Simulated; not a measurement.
Consider Si₁₆AgC₁₆ (cell charge +1, with a compensating background) (cell with a defect).

Input file:

```
crystal:
  lattice:
    - [3.0941201811, -5.3591733586, 0.0]
    - [-6.1882403624, 1.0e-10, 0.0]
    - [0.0, 0.0, -10.1293391981]
  atoms:
    - { symbol: Si, position: [0.3333333333, 0.1666666667, 0.0621558122] }
    - { symbol: Si, position: [0.8333333333, 0.1666666667, 0.0621558122] }
    - { symbol: Si, position: [0.3333333333, 0.6666666667, 0.0621558122] }
    - { symbol: Si, position: [0.8333333333, 0.6666666667, 0.0621558122] }
    - { symbol: Si, position: [0.1666666667, 0.3333333333, 0.5621558122] }
    - { symbol: Si, position: [0.6666666667, 0.3333333333, 0.5621558122] }
    - { symbol: Si, position: [0.1666666667, 0.8333333333, 0.5621558122] }
    - { symbol: Si, position: [0.6666666667, 0.8333333333, 0.5621558122] }
    - { symbol: Si, position: [0.5, 0.5, 0.3121004435] }
    - { symbol: Si, position: [1.0, 0.5, 0.3121004435] }
    - { symbol: Si, position: [0.5, 1.0, 0.3121004435] }
    - { symbol: Si, position: [1.0, 1.0, 0.3121004435] }
    - { symbol: Si, position: [0.5, 0.5, 0.8121004435] }
    - { symbol: Si, position: [1.0, 0.5, 0.8121004435] }
    - { symbol: Si, position: [0.5, 1.0, 0.8121004435] }
    - { symbol: Si, position: [1.0, 1.0, 0.8121004435] }
    - { symbol: C, position: [0.3333333333, 0.1666666667, 0.2501925541] }
    - { symbol: C, position: [0.8333333333, 0.1666666667, 0.2501925541] }
    - { symbol: C, position: [0.3333333333, 0.6666666667, 0.2501925541] }
    - { symbol: C, position: [0.8333333333, 0.6666666667, 0.2501925541] }
    - { symbol: C, position: [0.1666666667, 0.3333333333, 0.7501925541] }
    - { symbol: C, position: [0.6666666667, 0.3333333333, 0.7501925541] }
    - { symbol: C, position: [0.1666666667, 0.8333333333, 0.7501925541] }
    - { symbol: C, position: [0.6666666667, 0.8333333333, 0.7501925541] }
    - { symbol: C, position: [0.0, 0.0, 0.4995521901] }
    - { symbol: C, position: [0.5, 0.0, 0.4995521901] }
    - { symbol: C, position: [0.0, 0.5, 0.4995521901] }
    - { symbol: C, position: [0.5, 0.5, 0.4995521901] }
    - { symbol: C, position: [0.0, 0.0, 0.9995521901] }
    - { symbol: C, position: [0.5, 0.0, 0.9995521901] }
    - { symbol: C, position: [0.0, 0.5, 0.9995521901] }
    - { symbol: C, position: [0.5, 0.5, 0.9995521901] }
    - { symbol: Ag, position: [0.7017565679, 0.8906205456, 0.9236464017] }
total_charge: 1
basis:
  ecutwfc: 420
  xc_grid: 2
kpoints:
  mp_grid: { grid: [2, 2, 2], shift: [0.0, 0.0, 0.0] }
hamiltonian:
  xc: pbe
scf:
  occupations: { method: gaussian, width: 0.02 }
output:
  forces: true
  stress: false
  eigenvalues: true
  write_density: true
  write_potential: true
  elf: true
  volumetric_format: npy
relax:
  adjacent_minimum: "off"
  f_tol: 0.02
  max_steps: 60
```

Launched as:

```sh
dft run input.yaml --threads 4 --pin off --max-ram 10240MiB --backend cpu --events-out ev --progress --plain --runs-dir out
```

The fields are those of the relaxed geometry.

The calculation used DFT PBE, scalar-relativistic, plane waves, PAW.

Q: Predict the valence pseudo-density and electron localisation function between the atoms.

A: Si–C (1.84 Å): ρ at the midpoint is about 0.94 e/Å³; the ELF peaks at about 0.90 between the atoms.
Si–C (1.88 Å): ρ is about 0.9 e/Å³ halfway; the ELF peaks at about 0.95 between the atoms: a covalent bond.
Si–C (1.88 Å): ρ is about 0.9 e/Å³ halfway; the ELF peaks at about 0.95 between the atoms (a covalent bond).

Q: Does the calculation give a band gap?

A: It is gapped, with a Kohn–Sham gap of 1.7 eV at the computed k-points, an upper bound to the gap of this method.

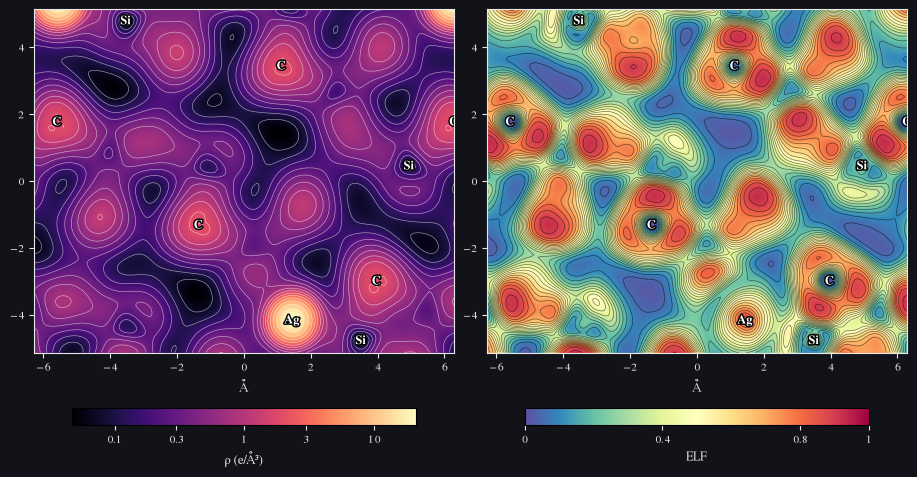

Computed valence pseudo-density and electron localisation function on the (111) plane of the calculation cell, in this order. Atoms just off the plane (Si, 0.3 Å away and C, 0.6 Å away) can leave unmarked features too.

In a PAW calculation such maps are meaningful between the atoms, not at the nuclei.

Timing: a run of the PBE relaxation behind this (33 atoms in its input) took 38 s on 4 threads of AMD EPYC 9R45 (Zen 5), with a peak memory of 1.3 GiB. The host was shared with other jobs. The program was a development build.
